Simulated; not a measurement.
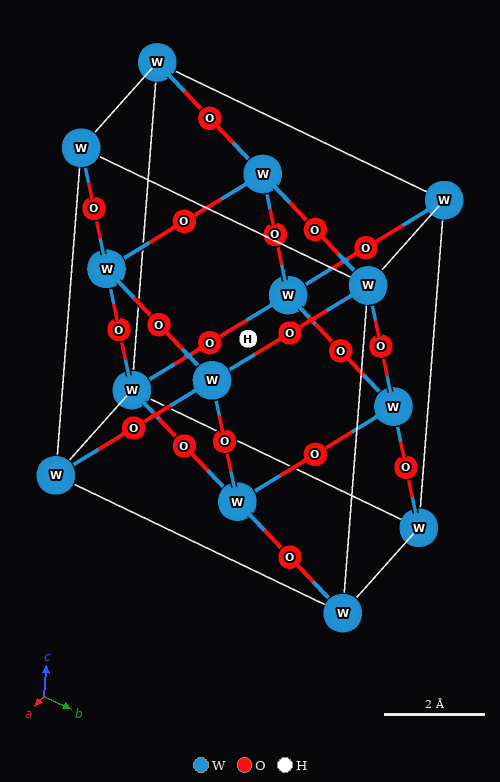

*The input geometry (ball-and-stick view of the cell of the calculation, seen slightly off an axis).*

Nudged elastic band, with input and output: W$_{4}$HO$_{12}$ (charge −1) (part 1 of 3)

- system: W$_{4}$HO$_{12}$ (defect cell, 17 atoms in the cell, total charge −1)
- method: DFT PBE, scalar-relativistic, plane waves, PAW, no spin polarisation

The structure derives from a Materials Project entry. It belongs to a series of runs on one base structure; here: climbing-image band for the jump of H by 3.77 A.

**Log**
```
Warning: neb: disabling space-group detection — the band's intermediate images generally break the endpoint symmetry, so no spatial operation reduces the k-mesh or symmetrises the density, except that a semilocal band can use its path's symmetry ahead of convergence; time reversal is kept, so that k and −k are solved as one point where they differ and the mesh holds both, and exact exchange and, on two spinor components, a DFT+U term hold to it where the run has them: on two components no moment then forms, and a state that bears one, which a typed moment (crystal.atoms[].spin; refused beside efield: under a hybrid functional) reaches, can lie lower, under hf by electronvolts; crystal.symmetry.detect: false (a key that needs symmetry detection or time reversal refuses this as the deck is read) with time_reversal: false beside it drops time reversal too
Engine: dft, aarch64-unknown-linux-gnu
Pseudopotentials: kind: paw
Pseudopotential: W, paw, valence charge 14, recommended cutoff 420 eV (normal), W.paw
Pseudopotential: O, paw, valence charge 6, recommended cutoff 420 eV (normal), O.paw
Pseudopotential: H, paw, valence charge 1, recommended cutoff 420 eV (normal), H.paw
Functional definition: PBE
  parameter kappa = 0.804
  parameter beta = 0.06672455060314922
  exchange = pbe_x(kappa = kappa, mu = beta*pi^2/3)
  correlation = pbe_c(beta = beta)
parallel-image band execution: 4 concurrent image workers
NEB image 0
Crystal: 17 atoms, lattice volume = 224.047 Å³
Basis set: ecut = 420 eV, 4321 PW (Γ), exchange–correlation on 90×90×90 points (8 copies of the dense FFT grid, shifted against one another)
Bands: 82, of which v1, the nominal top of the filled ones, is band 65 counted from 1 (64 counted from 0)
Symmetry: 1 space group operations
k-points: 14 of 27 (time reversal used)
Non-local potential: W, projectors of the file, l = 0: 3, l = 1: 2, l = 2: 2, l = 3: 1
Non-local potential: O, projectors of the file, l = 0: 2, l = 1: 2, l = 2: 1
Non-local potential: H, projectors of the file, l = 0: 2, l = 1: 1
PAW form: soft (Blöchl's): semilocal exchange-correlation on the pseudo side does not see the compensation charge
PAW one-centre angular grid: W, 590 points (default); XC on 64 Gauss nodes
PAW one-centre angular grid: O, 110 points (default); XC on 64 Gauss nodes
PAW one-centre angular grid: H, 110 points (default); XC on 64 Gauss nodes
Initial density: superposition of atomic densities (neutral atoms scaled as one to the charged cell's electrons: chi_scale 0, normalization atom), corrected by the library's trained network
Initial wavefunctions: pseudopotential atomic-orbital guess
Functional: x = pbe(κ = 0.804, μ = 0.2195149727645171), c = pbe(β = 0.06672455060314922)
SCF iter   1: F=—  HF=-48359.515787 eV  |F-HF|=—  |Δ(HF+E_count)|=         —  Δρ=4.25e-2  dr2=7.49e0  ethr=1.77e-3  ⟨swp⟩=6.3  Hψ=4309  notcnv=0  defer=72
preconditioner: auto → Resta (q_TF=auto, 2.492 Å⁻¹)  ε∞=5.7  [insulator: Δε(μ)=0.228 eV  Ē_g=11.320 eV  σ=0.020 eV  W_gap=1.00  n_scr=54 (ndim 8)  ℏωp=24.6 eV  f_vac=0.158  D(μ)=0.00/eV (n_scr^D=0)  ε∞_Penn≈5.7]
SCF iter   2: F=—  HF=-48358.924258 eV  |F-HF|=—  |Δ(HF+E_count)|=   5.92e-1  Δρ=4.04e-2  dr2=6.59e0  ethr=1.77e-3  ⟨swp⟩=3.0  Hψ=1574  notcnv=0  defer=136
preconditioner: auto → LDOS  [metal: Δε(μ)=0.018 eV  Ē_g=11.275 eV  σ=0.020 eV  W_gap=0.48  n_scr=54 (ndim 8)  ℏωp=24.6 eV  f_vac=0.158  D(μ)=20.53/eV (n_scr^D=248)  β→1.0]
SCF iter   3: F=—  HF=-48358.677133 eV  |F-HF|=—  |Δ(HF+E_count)|=   2.47e-1  Δρ=1.13e-2  dr2=6.32e-1  ethr=1.77e-3  ⟨swp⟩=2.0  Hψ=1269  notcnv=0  defer=136
SCF iter   4: F=—  HF=-48358.572557 eV  |F-HF|=—  |Δ(HF+E_count)|=   1.05e-1  Δρ=8.15e-3  dr2=3.24e-1  ethr=4.86e-4  ⟨swp⟩=2.0  Hψ=1419  notcnv=0  defer=136
SCF iter   5: F=—  HF=-48358.543947 eV  |F-HF|=—  |Δ(HF+E_count)|=   2.86e-2  Δρ=6.03e-3  dr2=2.01e-1  ethr=2.49e-4  ⟨swp⟩=2.0  Hψ=1051  notcnv=0  defer=131
SCF iter   6: F=—  HF=-48358.600355 eV  |F-HF|=—  |Δ(HF+E_count)|=   5.64e-2  Δρ=2.81e-2  dr2=3.76e0  ethr=1.55e-4  ⟨swp⟩=2.4  Hψ=1085  notcnv=0  defer=131  recentre
SCF iter   7: F=—  HF=-48358.547530 eV  |F-HF|=—  |Δ(HF+E_count)|=   5.28e-2  Δρ=6.55e-3  dr2=2.12e-1  ethr=1.55e-4  ⟨swp⟩=2.0  Hψ=1311  notcnv=0  defer=131
SCF iter   8: F=—  HF=-48358.538154 eV  |F-HF|=—  |Δ(HF+E_count)|=   9.38e-3  Δρ=5.95e-3  dr2=1.72e-1  ethr=1.55e-4  ⟨swp⟩=1.0  Hψ=1017  notcnv=0  defer=131
SCF iter   9: F=—  HF=-48358.526014 eV  |F-HF|=—  |Δ(HF+E_count)|=   1.21e-2  Δρ=4.94e-3  dr2=1.20e-1  ethr=1.32e-4  ⟨swp⟩=1.2  Hψ=1020  notcnv=0  defer=131
SCF iter  10: F=—  HF=-48358.519872 eV  |F-HF|=—  |Δ(HF+E_count)|=   6.14e-3  Δρ=3.81e-3  dr2=7.17e-2  ethr=9.25e-5  ⟨swp⟩=1.0  Hψ=1017  notcnv=0  defer=131
SCF iter  11: F=—  HF=-48358.526386 eV  |F-HF|=—  |Δ(HF+E_count)|=   6.51e-3  Δρ=1.39e-2  dr2=9.27e-1  ethr=5.52e-5  ⟨swp⟩=1.5  Hψ=1040  notcnv=0  defer=131  recentre
SCF iter  12: F=—  HF=-48358.518317 eV  |F-HF|=—  |Δ(HF+E_count)|=   8.07e-3  Δρ=1.77e-3  dr2=1.57e-2  ethr=5.52e-5  ⟨swp⟩=1.2  Hψ=1242  notcnv=0  defer=131
SCF iter  13: F=—  HF=-48358.518173 eV  |F-HF|=—  |Δ(HF+E_count)|=   1.44e-4  Δρ=1.30e-3  dr2=7.77e-3  ethr=1.21e-5  ⟨swp⟩=1.0  Hψ=1017  notcnv=0  defer=131
SCF iter  14: F=—  HF=-48358.518252 eV  |F-HF|=—  |Δ(HF+E_count)|=   7.85e-5  Δρ=1.47e-3  dr2=1.08e-2  ethr=5.97e-6  ⟨swp⟩=1.0  Hψ=1017  notcnv=0  defer=131
SCF iter  15: F=—  HF=-48358.518400 eV  |F-HF|=—  |Δ(HF+E_count)|=   1.49e-4  Δρ=1.98e-3  dr2=1.92e-2  ethr=5.97e-6  ⟨swp⟩=1.0  Hψ=1017  notcnv=0  defer=131
SCF iter  16: F=—  HF=-48358.518283 eV  |F-HF|=—  |Δ(HF+E_count)|=   1.18e-4  Δρ=1.55e-3  dr2=1.18e-2  ethr=5.97e-6  ⟨swp⟩=1.0  Hψ=1017  notcnv=0  defer=131
SCF iter  17: F=—  HF=-48358.518158 eV  |F-HF|=—  |Δ(HF+E_count)|=   1.25e-4  Δρ=7.76e-4  dr2=2.81e-3  ethr=5.97e-6  ⟨swp⟩=1.0  Hψ=1017  notcnv=0  defer=131
SCF iter  18: F=—  HF=-48358.518133 eV  |F-HF|=—  |Δ(HF+E_count)|=   2.48e-5  Δρ=2.24e-4  dr2=2.17e-4  ethr=2.16e-6  ⟨swp⟩=1.0  Hψ=1017  notcnv=0  defer=131
SCF iter  19: F=—  HF=-48358.518116 eV  |F-HF|=—  |Δ(HF+E_count)|=   1.74e-5  Δρ=9.91e-5  dr2=4.22e-5  ethr=1.67e-7  ⟨swp⟩=1.0  Hψ=1017  notcnv=0  defer=131
SCF iter  20: F=—  HF=-48358.517843 eV  |F-HF|=—  |Δ(HF+E_count)|=   2.73e-4  Δρ=6.89e-6  dr2=1.20e-7  ethr=3.25e-8  ⟨swp⟩=1.0  Hψ=1053  notcnv=0  defer=131
SCF iter  21: F=-48358.517843 eV  HF=-48358.517843 eV  |F-HF|=1.34e-8  |Δ(HF+E_count)|=   6.40e-9  Δρ=2.40e-6  dr2=2.95e-8  ethr=7.69e-11  ⟨swp⟩=4.7  Hψ=3532  notcnv=0
SCF 1 converged in 21 iterations: F = -48358.517843 eV  dr2 = 2.95e-8
  greatest PAW one-centre occupation: 1.000 electrons in one spin orbital (limit 2), on the W atom at site 3 (counted from 0), in its partial waves of l = 0
NSCF: frozen V_eff on 14 k-points
NEB image 6
SCF iter   1: F=—  HF=-48359.515788 eV  |F-HF|=—  |Δ(HF+E_count)|=         —  Δρ=4.25e-2  dr2=7.49e0  ethr=1.77e-3  ⟨swp⟩=6.3  Hψ=4309  notcnv=0  defer=71
SCF iter   2: F=—  HF=-48358.924193 eV  |F-HF|=—  |Δ(HF+E_count)|=   5.92e-1  Δρ=4.04e-2  dr2=6.59e0  ethr=1.77e-3  ⟨swp⟩=3.0  Hψ=1574  notcnv=0  defer=136
SCF iter   3: F=—  HF=-48358.677110 eV  |F-HF|=—  |Δ(HF+E_count)|=   2.47e-1  Δρ=1.13e-2  dr2=6.32e-1  ethr=1.77e-3  ⟨swp⟩=2.0  Hψ=1269  notcnv=0  defer=136
SCF iter   4: F=—  HF=-48358.572568 eV  |F-HF|=—  |Δ(HF+E_count)|=   1.05e-1  Δρ=8.15e-3  dr2=3.24e-1  ethr=4.86e-4  ⟨swp⟩=2.0  Hψ=1419  notcnv=0  defer=136
SCF iter   5: F=—  HF=-48358.543920 eV  |F-HF|=—  |Δ(HF+E_count)|=   2.86e-2  Δρ=6.03e-3  dr2=2.01e-1  ethr=2.49e-4  ⟨swp⟩=2.0  Hψ=1051  notcnv=0  defer=131
SCF iter   6: F=—  HF=-48358.600470 eV  |F-HF|=—  |Δ(HF+E_count)|=   5.65e-2  Δρ=2.81e-2  dr2=3.77e0  ethr=1.54e-4  ⟨swp⟩=2.4  Hψ=1085  notcnv=0  defer=131  recentre
SCF iter   7: F=—  HF=-48358.547491 eV  |F-HF|=—  |Δ(HF+E_count)|=   5.30e-2  Δρ=6.55e-3  dr2=2.12e-1  ethr=1.54e-4  ⟨swp⟩=2.0  Hψ=1311  notcnv=0  defer=131
SCF iter   8: F=—  HF=-48358.538117 eV  |F-HF|=—  |Δ(HF+E_count)|=   9.37e-3  Δρ=5.95e-3  dr2=1.72e-1  ethr=1.54e-4  ⟨swp⟩=1.0  Hψ=1017  notcnv=0  defer=131
SCF iter   9: F=—  HF=-48358.525982 eV  |F-HF|=—  |Δ(HF+E_count)|=   1.21e-2  Δρ=4.93e-3  dr2=1.20e-1  ethr=1.32e-4  ⟨swp⟩=1.2  Hψ=1020  notcnv=0  defer=131
SCF iter  10: F=—  HF=-48358.519844 eV  |F-HF|=—  |Δ(HF+E_count)|=   6.14e-3  Δρ=3.80e-3  dr2=7.13e-2  ethr=9.24e-5  ⟨swp⟩=1.0  Hψ=1017  notcnv=0  defer=131
SCF iter  11: F=—  HF=-48358.526233 eV  |F-HF|=—  |Δ(HF+E_count)|=   6.39e-3  Δρ=1.38e-2  dr2=9.12e-1  ethr=5.49e-5  ⟨swp⟩=1.5  Hψ=1040  notcnv=0  defer=131  recentre
SCF iter  12: F=—  HF=-48358.518321 eV  |F-HF|=—  |Δ(HF+E_count)|=   7.91e-3  Δρ=1.79e-3  dr2=1.60e-2  ethr=5.49e-5  ⟨swp⟩=1.2  Hψ=1242  notcnv=0  defer=131
SCF iter  13: F=—  HF=-48358.518168 eV  |F-HF|=—  |Δ(HF+E_count)|=   1.53e-4  Δρ=1.29e-3  dr2=7.70e-3  ethr=1.23e-5  ⟨swp⟩=1.0  Hψ=1017  notcnv=0  defer=131
SCF iter  14: F=—  HF=-48358.518250 eV  |F-HF|=—  |Δ(HF+E_count)|=   8.21e-5  Δρ=1.48e-3  dr2=1.09e-2  ethr=5.92e-6  ⟨swp⟩=1.0  Hψ=1017  notcnv=0  defer=131
SCF iter  15: F=—  HF=-48358.518404 eV  |F-HF|=—  |Δ(HF+E_count)|=   1.54e-4  Δρ=1.99e-3  dr2=1.95e-2  ethr=5.92e-6  ⟨swp⟩=1.0  Hψ=1017  notcnv=0  defer=131
SCF iter  16: F=—  HF=-48358.518289 eV  |F-HF|=—  |Δ(HF+E_count)|=   1.16e-4  Δρ=1.57e-3  dr2=1.22e-2  ethr=5.92e-6  ⟨swp⟩=1.0  Hψ=1017  notcnv=0  defer=131
SCF iter  17: F=—  HF=-48358.518161 eV  |F-HF|=—  |Δ(HF+E_count)|=   1.28e-4  Δρ=7.79e-4  dr2=2.83e-3  ethr=5.92e-6  ⟨swp⟩=1.0  Hψ=1017  notcnv=0  defer=131
SCF iter  18: F=—  HF=-48358.518137 eV  |F-HF|=—  |Δ(HF+E_count)|=   2.42e-5  Δρ=2.23e-4  dr2=2.14e-4  ethr=2.18e-6  ⟨swp⟩=1.0  Hψ=1017  notcnv=0  defer=131
SCF iter  19: F=—  HF=-48358.518113 eV  |F-HF|=—  |Δ(HF+E_count)|=   2.41e-5  Δρ=1.02e-4  dr2=4.43e-5  ethr=1.65e-7  ⟨swp⟩=1.0  Hψ=1017  notcnv=0  defer=131
SCF iter  20: F=—  HF=-48358.517843 eV  |F-HF|=—  |Δ(HF+E_count)|=   2.70e-4  Δρ=7.08e-6  dr2=1.31e-7  ethr=3.41e-8  ⟨swp⟩=1.0  Hψ=1053  notcnv=0  defer=131
SCF iter  21: F=-48358.517843 eV  HF=-48358.517843 eV  |F-HF|=1.43e-8  |Δ(HF+E_count)|=   7.52e-9  Δρ=2.45e-6  dr2=3.06e-8  ethr=7.69e-11  ⟨swp⟩=4.8  Hψ=3593  notcnv=0
SCF 2 converged in 21 iterations: F = -48358.517843 eV  dr2 = 3.06e-8
[... from here on the iterations of each SCF are left out, up to the last one ...]
NSCF: frozen V_eff on 14 k-points
NEB end point (image 0): max|allowed force component| = 1.872e-2 eV/Å (the criterion of neb.relax_end_points is 1.000e-2)
NEB end point (image 6): max|allowed force component| = 1.872e-2 eV/Å (the criterion of neb.relax_end_points is 1.000e-2)
NEB image 1
preconditioner: auto → LDOS  [metal: Δε(μ)=0.010 eV  Ē_g=11.332 eV  σ=0.020 eV  W_gap=0.26  n_scr=54 (ndim 8)  ℏωp=24.6 eV  f_vac=0.172  D(μ)=18.98/eV (n_scr^D=224)  β→1.0]
SCF 3 converged in 19 iterations: F = -48358.482411 eV  dr2 = 3.61e-8
NEB image 2
preconditioner: auto → LDOS  [insulator: Δε(μ)=0.066 eV  Ē_g=11.396 eV  σ=0.020 eV  W_gap=0.62  n_scr=54 (ndim 8)  ℏωp=24.6 eV  f_vac=0.187  D(μ)=16.00/eV (n_scr^D=176)  ε∞_Penn≈5.6  β→1.0]
SCF 4 converged in 13 iterations: F = -48358.673686 eV  dr2 = 6.00e-9
NEB image 3
preconditioner: auto → LDOS  [insulator: Δε(μ)=0.056 eV  Ē_g=11.436 eV  σ=0.020 eV  W_gap=0.74  n_scr=54 (ndim 8)  ℏωp=24.6 eV  f_vac=0.191  D(μ)=13.35/eV (n_scr^D=134)  ε∞_Penn≈5.6  β→1.0]
SCF 5 converged in 16 iterations: F = -48358.899974 eV  dr2 = 3.91e-8
NEB image 4
preconditioner: auto → LDOS  [insulator: Δε(μ)=0.067 eV  Ē_g=11.395 eV  σ=0.020 eV  W_gap=0.62  n_scr=54 (ndim 8)  ℏωp=24.6 eV  f_vac=0.186  D(μ)=15.97/eV (n_scr^D=176)  ε∞_Penn≈5.6  β→1.0]
SCF 6 converged in 13 iterations: F = -48358.667278 eV  dr2 = 3.87e-8
NEB image 5
preconditioner: auto → LDOS  [insulator: Δε(μ)=0.029 eV  Ē_g=11.325 eV  σ=0.020 eV  W_gap=0.58  n_scr=54 (ndim 8)  ℏωp=24.6 eV  f_vac=0.171  D(μ)=19.31/eV (n_scr^D=224)  ε∞_Penn≈5.7  β→1.0]
SCF 7 converged in 21 iterations: F = -48358.482047 eV  dr2 = 1.73e-8
NEB iter   1: max|band force component| = 1.313e0 eV/Å  barrier→ = 0.0358 eV  barrier← = 0.0358 eV  Δτ_max = 0.0783 Å  (124 SCF iters)
NEB image 1
Initial density: handed on by an earlier stage of this run
Initial wavefunctions: those handed on with the density
preconditioner: auto → LDOS  [insulator: Δε(μ)=0.039 eV  Ē_g=11.350 eV  σ=0.020 eV  W_gap=0.60  n_scr=54 (ndim 8)  ℏωp=24.6 eV  f_vac=0.164  D(μ)=16.50/eV (n_scr^D=176)  ε∞_Penn≈5.7  β→1.0]
SCF 8 converged in 9 iterations: F = -48358.492502 eV  dr2 = 8.94e-8
NEB image 2
preconditioner: auto → LDOS  [insulator: Δε(μ)=0.025 eV  Ē_g=11.462 eV  σ=0.020 eV  W_gap=0.59  n_scr=54 (ndim 8)  ℏωp=24.6 eV  f_vac=0.183  D(μ)=18.44/eV (n_scr^D=224)  ε∞_Penn≈5.6  β→1.0]
SCF 9 converged in 13 iterations: F = -48358.815902 eV  dr2 = 4.84e-8
NEB image 3
preconditioner: auto → LDOS  [metal: Δε(μ)=0.011 eV  Ē_g=11.546 eV  σ=0.020 eV  W_gap=0.30  n_scr=54 (ndim 8)  ℏωp=24.6 eV  f_vac=0.188  D(μ)=24.26/eV (n_scr^D=320)  β→1.0]
SCF 10 converged in 20 iterations: F = -48359.174148 eV  dr2 = 1.80e-8
NEB image 4
preconditioner: auto → LDOS  [insulator: Δε(μ)=0.026 eV  Ē_g=11.460 eV  σ=0.020 eV  W_gap=0.60  n_scr=54 (ndim 8)  ℏωp=24.6 eV  f_vac=0.183  D(μ)=18.11/eV (n_scr^D=200)  ε∞_Penn≈5.6  β→1.0]
SCF 11 converged in 13 iterations: F = -48358.807281 eV  dr2 = 3.65e-8
NEB image 5
preconditioner: auto → LDOS  [insulator: Δε(μ)=0.038 eV  Ē_g=11.348 eV  σ=0.020 eV  W_gap=0.58  n_scr=54 (ndim 8)  ℏωp=24.6 eV  f_vac=0.164  D(μ)=16.44/eV (n_scr^D=176)  ε∞_Penn≈5.7  β→1.0]
SCF 12 converged in 10 iterations: F = -48358.492037 eV  dr2 = 5.38e-8
NEB iter   2: max|band force component| = 5.353e-1 eV/Å  barrier→ = 0.0258 eV  barrier← = 0.0258 eV  Δτ_max = 0.1997 Å  (65 SCF iters)
[... from here on the SCF iterations and repeated set-up lines of each step are left out, up to the last step ...]
NEB image 1
SCF 13 converged in 10 iterations: F = -48358.500995 eV  dr2 = 4.83e-8
NEB image 2
SCF 14 converged in 15 iterations: F = -48358.916447 eV  dr2 = 2.51e-8
NEB image 3
SCF 15 converged in 21 iterations: F = -48359.464281 eV  dr2 = 7.57e-8
NEB image 4
SCF 16 converged in 15 iterations: F = -48358.914530 eV  dr2 = 6.20e-8
NEB image 5
SCF 17 converged in 10 iterations: F = -48358.500429 eV  dr2 = 4.50e-8
NEB iter   3: max|band force component| = 1.483e0 eV/Å  barrier→ = 0.0174 eV  barrier← = 0.0174 eV  Δτ_max = 0.1000 Å  (71 SCF iters)
NEB image 1
SCF 18 converged in 10 iterations: F = -48358.513555 eV  dr2 = 4.04e-8
NEB image 2
SCF 19 converged in 18 iterations: F = -48359.081864 eV  dr2 = 9.49e-8
NEB image 3
SCF 20 converged in 15 iterations: F = -48359.775283 eV  dr2 = 7.02e-8
NEB image 4
SCF 21 converged in 19 iterations: F = -48359.100858 eV  dr2 = 5.36e-8
NEB image 5
SCF 22 converged in 10 iterations: F = -48358.513065 eV  dr2 = 3.53e-8
NEB iter   4: max|band force component| = 1.927e0 eV/Å  barrier→ = 0.0048 eV  barrier← = 0.0048 eV  Δτ_max = 0.0995 Å  (72 SCF iters)
NEB image 1
SCF 23 converged in 9 iterations: F = -48358.528018 eV  dr2 = 9.13e-8
NEB image 2
SCF 24 converged in 18 iterations: F = -48359.364719 eV  dr2 = 5.25e-8
NEB image 3
SCF 25 converged in 11 iterations: F = -48360.247697 eV  dr2 = 4.92e-8
NEB image 4
SCF 26 converged in 16 iterations: F = -48359.395076 eV  dr2 = 7.57e-8
NEB image 5
SCF 27 converged in 10 iterations: F = -48358.528907 eV  dr2 = 3.96e-8
NEB iter   5: max|band force component| = 2.406e0 eV/Å  barrier→ = 0.0000 eV  barrier← = 0.0000 eV  Δτ_max = 0.1000 Å  (64 SCF iters)
NEB image 1
SCF 28 converged in 9 iterations: F = -48358.544627 eV  dr2 = 9.00e-8
NEB image 2
SCF 29 converged in 10 iterations: F = -48359.735497 eV  dr2 = 1.98e-8
NEB image 3
SCF 30 converged in 11 iterations: F = -48360.587711 eV  dr2 = 1.80e-8
NEB image 4
SCF 31 converged in 8 iterations: F = -48359.780145 eV  dr2 = 4.90e-8
NEB image 5
SCF 32 converged in 10 iterations: F = -48358.551750 eV  dr2 = 4.31e-8
NEB iter   6: max|band force component| = 2.704e0 eV/Å  barrier→ = 0.0000 eV  barrier← = 0.0000 eV  Δτ_max = 0.2000 Å  (48 SCF iters)
NEB image 1
SCF 33 converged in 12 iterations: F = -48358.584172 eV  dr2 = 3.40e-8
NEB image 2
SCF 34 converged in 9 iterations: F = -48360.415988 eV  dr2 = 4.01e-8
NEB image 3
SCF 35 converged in 11 iterations: F = -48360.939791 eV  dr2 = 9.52e-8
NEB image 4
SCF 36 converged in 11 iterations: F = -48360.660304 eV  dr2 = 3.03e-8
NEB image 5
SCF 37 converged in 12 iterations: F = -48358.596632 eV  dr2 = 2.68e-8
NEB iter   7: max|band force component| = 2.775e0 eV/Å  barrier→ = 0.0000 eV  barrier← = 0.0000 eV  Δτ_max = 0.1009 Å  (55 SCF iters)
NEB image 1
SCF 38 converged in 13 iterations: F = -48358.649135 eV  dr2 = 3.13e-8
NEB image 2
SCF 39 converged in 9 iterations: F = -48360.773040 eV  dr2 = 8.41e-9
NEB image 3
SCF 40 converged in 11 iterations: F = -48361.002807 eV  dr2 = 6.39e-8
NEB image 4
SCF 41 converged in 12 iterations: F = -48361.199485 eV  dr2 = 8.49e-8
NEB image 5
SCF 42 converged in 12 iterations: F = -48358.673219 eV  dr2 = 3.42e-8
NEB iter   8: max|band force component| = 1.553e0 eV/Å  barrier→ = 0.0000 eV  barrier← = 0.0000 eV  Δτ_max = 0.1021 Å  (57 SCF iters)
NEB image 1
SCF 43 converged in 11 iterations: F = -48358.779119 eV  dr2 = 5.38e-8
NEB image 2
SCF 44 converged in 12 iterations: F = -48361.028843 eV  dr2 = 5.21e-8
NEB image 3
SCF 45 converged in 12 iterations: F = -48361.142993 eV  dr2 = 2.31e-8
NEB image 4
SCF 46 converged in 12 iterations: F = -48361.283310 eV  dr2 = 8.35e-8
NEB image 5
SCF 47 converged in 13 iterations: F = -48358.833552 eV  dr2 = 2.85e-8
NEB iter   9: max|band force component| = 2.991e0 eV/Å  barrier→ = 0.0000 eV  barrier← = 0.0000 eV  Δτ_max = 0.0501 Å  (60 SCF iters)
NEB image 1
SCF 48 converged in 13 iterations: F = -48358.871469 eV  dr2 = 5.19e-8
NEB image 2
SCF 49 converged in 11 iterations: F = -48361.184876 eV  dr2 = 6.24e-8
NEB image 3
SCF 50 converged in 11 iterations: F = -48361.213667 eV  dr2 = 4.88e-8
NEB image 4
SCF 51 converged in 11 iterations: F = -48361.408362 eV  dr2 = 3.32e-8
NEB image 5
SCF 52 converged in 12 iterations: F = -48358.924680 eV  dr2 = 4.16e-8
NEB iter  10: max|band force component| = 1.149e0 eV/Å  barrier→ = 0.0000 eV  barrier← = 0.0000 eV  Δτ_max = 0.0996 Å  (58 SCF iters)
NEB image 1
SCF 53 converged in 14 iterations: F = -48359.211419 eV  dr2 = 1.88e-8
NEB image 2
SCF 54 converged in 12 iterations: F = -48361.348879 eV  dr2 = 4.31e-8
NEB image 3
SCF 55 converged in 12 iterations: F = -48361.342170 eV  dr2 = 8.56e-9
```

Timing: the PBE path search behind this (17 atoms in its input) took 37 min (wall time) on 4 threads of Arm Neoverse V1, with a peak memory of 1.7 GiB. Command: `dft run input.yaml --threads 4 --pin off --max-ram 8192MiB --backend cpu --events-out ev --progress --plain --runs-dir out`. The host was shared with other jobs. The program was a development build.
